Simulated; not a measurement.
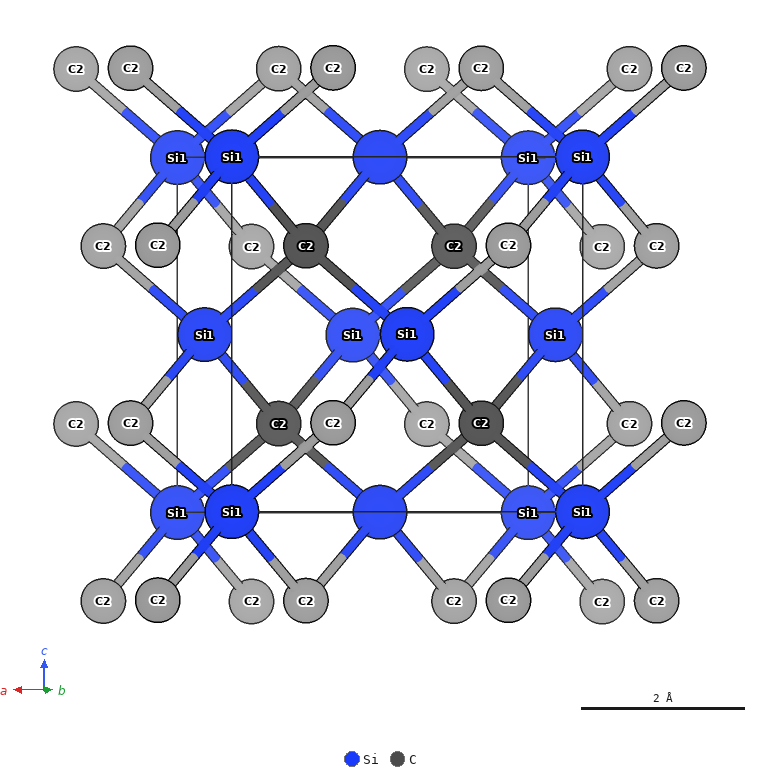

The structure (ball-and-stick view of the cell 4 times as large as that of the calculation, set on its symmetry axes, seen at an oblique angle; neighbours outside the cell are drawn fainter; atoms are numbered from 1 in the order of the input).

**Two runs on SiC**

System: SiC (2 atoms in the cell).
Method of run 1: DFT PBEsol, scalar-relativistic, plane waves, PAW, no spin polarisation.

The structure derives from an entry of the Crystallography Open Database. Text and figures count atoms from 1; the logs count them from 0 in places.

The input, run 1:
```yaml
crystal:
  lattice:
    - [0.0, 2.1784203227, 2.1784203227]
    - [2.1784203227, 0.0, 2.1784203227]
    - [2.1784203227, 2.1784203227, 0.0]
  atoms:
    - { symbol: Si, position: [0.0, 0.0, 0.0] }
    - { symbol: C, position: [0.25, 0.25, 0.25] }
basis:
  ecutwfc: 420
kpoints:
  mp_grid: { grid: [6, 6, 6] }
  band_path:
    path:
      - [0.0, 0.0, 0.0]
      - [-0.5, -0.5, 0.0]
      - [-0.375, -0.375, 0.25]
      - [-0.375, 0.0, 0.375]
      - [0.0, 0.0, 0.5]
      - [-0.5, -0.25, 0.25]
      - [0.0, 0.5, 0.5]
    npoints: 1
hamiltonian:
  xc: pbesol
scf:
  occupations: { method: gaussian, width: 0.02 }
  n_extra_bands: 4
output:
  forces: true
  stress: true
  eigenvalues: true
```

Command:
```bash
dft run input.yaml --threads 2 --pin off --max-ram 5120MiB --backend cpu --events-out ev --progress --plain --runs-dir out
```

Hardware: 2 threads of Intel Xeon (Sapphire Rapids), 64 GiB of memory available, shared host.

Output, shortened to warnings, some set-up lines, iterations and results (run 1):
```
Basis set: ecut = 420 eV, 411 PW (Γ), exchange–correlation on 48×48×48 points (8 copies of the dense FFT grid, shifted against one another)
Symmetry: 24 space group operations
k-points: 16 of 216 (time reversal used)
Initial density: superposition of atomic densities (neutral atoms: chi_scale 0, normalization atom), corrected by the library's trained network
[...]
SCF iter   1: F=—  HF=-868.699192 eV  |F-HF|=—  |Δ(HF+E_count)|=         —  Δρ=7.74e-3  dr2=1.49e-2  ethr=1.77e-3  ⟨swp⟩=6.1  Hψ=1069  notcnv=0
SCF iter   2: F=—  HF=-868.695169 eV  |F-HF|=—  |Δ(HF+E_count)|=   4.02e-3  Δρ=2.29e-3  dr2=9.05e-4  ethr=1.86e-4  ⟨swp⟩=2.6  Hψ=347  notcnv=0
SCF iter   3: F=—  HF=-868.694915 eV  |F-HF|=—  |Δ(HF+E_count)|=   2.54e-4  Δρ=7.00e-4  dr2=6.18e-5  ethr=1.13e-5  ⟨swp⟩=2.4  Hψ=237  notcnv=0
SCF iter   4: F=—  HF=-868.694918 eV  |F-HF|=—  |Δ(HF+E_count)|=   2.98e-6  Δρ=9.51e-5  dr2=8.78e-7  ethr=7.73e-7  ⟨swp⟩=2.0  Hψ=192  notcnv=0
SCF iter   5: F=-868.694918 eV  HF=-868.694919 eV  |F-HF|=1.60e-8  |Δ(HF+E_count)|=   5.62e-7  Δρ=1.06e-5  dr2=2.54e-8  ethr=1.10e-8  ⟨swp⟩=2.2  Hψ=193  notcnv=0
SCF iter   6: F=-868.694919 eV  HF=-868.694919 eV  |F-HF|=5.63e-10  |Δ(HF+E_count)|=   8.09e-9  Δρ=2.57e-6  dr2=1.24e-9  ethr=3.18e-10  ⟨swp⟩=2.1  Hψ=414  notcnv=0
SCF 1 converged in 6 iterations: F = -868.694919 eV  dr2 = 1.24e-9
NSCF: frozen V_eff on 7 k-points
SCF converged after 6 iterations
Free energy (F): -868.694919 eV
Harris-Foulkes:  -868.694919 eV  (|F-HF|=5.63e-10)
Internal energy: -868.694919 eV  (E = F + TS)
E sigma→0 (E₀):  -868.694919 eV
Fermi energy:    10.054211 eV
--- Per-component energies (eV) ---
  E_band       = 28.189416
  E_kinetic    = 135.365084
  E_local      = -103.822300  (includes V_loc(G=0)·N_el)
  E_nonlocal   = 51.974999
  E_hartree    = 31.574513
  E_xc         = -104.624537
  E_vxc        = -109.155016  (∫ρ·V_xc dr)
  E_paw        = -594.355788  (= ΣΔE_a)
  E_vpaw       = -9.322126  (= ΣTr[D̂ρ^β])
  E_aug_tail   = 0.000011  (compensation charges beyond the density's cutoff)
  E_ewald      = -284.859561
  E_core_change = 0.052661  (= ΣΔE_core)
  E_smearing   = -0.000000  (= −TS)
  E_closure    = -0.000000  (closes the sum)
  Σ components = -868.694919   (vs F -868.694919, Δ=0.00e0)
--- Forces (eV/Å), atoms counted from 1 ---
  atom   1  Si     0.00000000    -0.00000000     0.00000000
  atom   2  C     -0.00000000     0.00000000    -0.00000000
  max |Σ_I F_I| component: 1.48e-16 eV/Å
--- Stress (GPa, compression-positive) ---
        0.042452      -0.000000      -0.000000
        0.000000       0.042452       0.000000
       -0.000000       0.000000       0.042452
  P = ⅓ Tr σ = 0.0425 GPa (0.425 kbar)
```

For run 2 the input was changed thus:
```diff
-  mp_grid: { grid: [6, 6, 6] }
+  mp_grid: { grid: [10, 10, 10] }
-  xc: pbesol
+  xc: lda
```

What does this change do to the results?

The total energies belong to different methods, so their difference says nothing on which is more stable or more accurate. The gap on the mesh goes from 1.24 to 1.32 eV. The pressure goes from 0.04 to −4.25 GPa. The functional changes from PBEsol to LDA. The number of SCF iterations is the same. The irreducible k-points go from 16 to 47.

Output, shortened to warnings, some set-up lines, iterations and results (run 2):
```
Basis set: ecut = 420 eV, 411 PW (Γ)
Symmetry: 24 space group operations
k-points: 47 of 1000 (time reversal used)
Initial density: superposition of atomic densities (neutral atoms: chi_scale 0, normalization atom), corrected by the library's trained network
[...]
SCF iter   1: F=—  HF=-852.199091 eV  |F-HF|=—  |Δ(HF+E_count)|=         —  Δρ=7.66e-3  dr2=1.26e-2  ethr=1.77e-3  ⟨swp⟩=6.2  Hψ=3177  notcnv=0
SCF iter   2: F=—  HF=-852.195704 eV  |F-HF|=—  |Δ(HF+E_count)|=   3.39e-3  Δρ=3.54e-3  dr2=1.29e-3  ethr=1.58e-4  ⟨swp⟩=2.3  Hψ=974  notcnv=0
SCF iter   3: F=—  HF=-852.195358 eV  |F-HF|=—  |Δ(HF+E_count)|=   3.47e-4  Δρ=1.48e-3  dr2=1.78e-4  ethr=1.61e-5  ⟨swp⟩=2.4  Hψ=700  notcnv=0
SCF iter   4: F=—  HF=-852.195314 eV  |F-HF|=—  |Δ(HF+E_count)|=   4.32e-5  Δρ=2.42e-4  dr2=5.30e-6  ethr=2.22e-6  ⟨swp⟩=1.0  Hψ=376  notcnv=0
SCF iter   5: F=—  HF=-852.195315 eV  |F-HF|=—  |Δ(HF+E_count)|=   7.32e-7  Δρ=1.16e-5  dr2=1.15e-8  ethr=6.62e-8  ⟨swp⟩=1.8  Hψ=489  notcnv=0
SCF iter   6: F=-852.195315 eV  HF=-852.195315 eV  |F-HF|=5.81e-11  |Δ(HF+E_count)|=   5.35e-9  Δρ=1.62e-6  dr2=2.03e-10  ethr=1.44e-10  ⟨swp⟩=1.8  Hψ=1212  notcnv=0
SCF 1 converged in 6 iterations: F = -852.195315 eV  dr2 = 2.03e-10
NSCF: frozen V_eff on 7 k-points
SCF converged after 6 iterations
Free energy (F): -852.195315 eV
Harris-Foulkes:  -852.195315 eV  (|F-HF|=5.81e-11)
Internal energy: -852.195315 eV  (E = F + TS)
E sigma→0 (E₀):  -852.195315 eV
Fermi energy:    9.912263 eV
--- Per-component energies (eV) ---
  E_band       = 27.107288
  E_kinetic    = 135.742917
  E_local      = -106.210047  (includes V_loc(G=0)·N_el)
  E_nonlocal   = 53.920816
  E_hartree    = 31.762933
  E_xc         = -104.717511
  E_vxc        = -109.382792  (∫ρ·V_xc dr)
  E_paw        = -577.982037  (= ΣΔE_a)
  E_vpaw       = -10.489405  (= ΣTr[D̂ρ^β])
  E_aug_tail   = 0.000012  (compensation charges beyond the density's cutoff)
  E_ewald      = -284.859561
  E_core_change = 0.147163  (= ΣΔE_core)
  E_smearing   = -0.000000  (= −TS)
  E_closure    = 0.000000  (closes the sum)
  Σ components = -852.195315   (vs F -852.195315, Δ=0.00e0)
--- Forces (eV/Å), atoms counted from 1 ---
  atom   1  Si     0.00000000    -0.00000000     0.00000000
  atom   2  C     -0.00000000     0.00000000    -0.00000000
  max |Σ_I F_I| component: 7.40e-17 eV/Å
--- Stress (GPa, compression-positive) ---
       -4.253824      -0.000000      -0.000000
        0.000000      -4.253824       0.000000
       -0.000000       0.000000      -4.253824
  P = ⅓ Tr σ = -4.2538 GPa (-42.538 kbar)
```

The two runs side by side:

```csv
quantity,run 1,run 2
outcome,converged,converged
free energy per atom (eV),−434.3475,−426.0977
gap on the mesh (eV),1.24,1.32
pressure (GPa),0.04,−4.25
largest force (eV/Å),0.000,0.000
SCF iterations,6,6
irreducible k-points,16,47
plane waves at Γ,411,411
```

Of two timed runs behind this (inputs of 2 atoms), the shorter took 0.45 s of wall time and the longer 0.69 s, on 2 threads of Intel Xeon Platinum 8488C (Sapphire Rapids). The machines were shared with other jobs. The program was a development build.
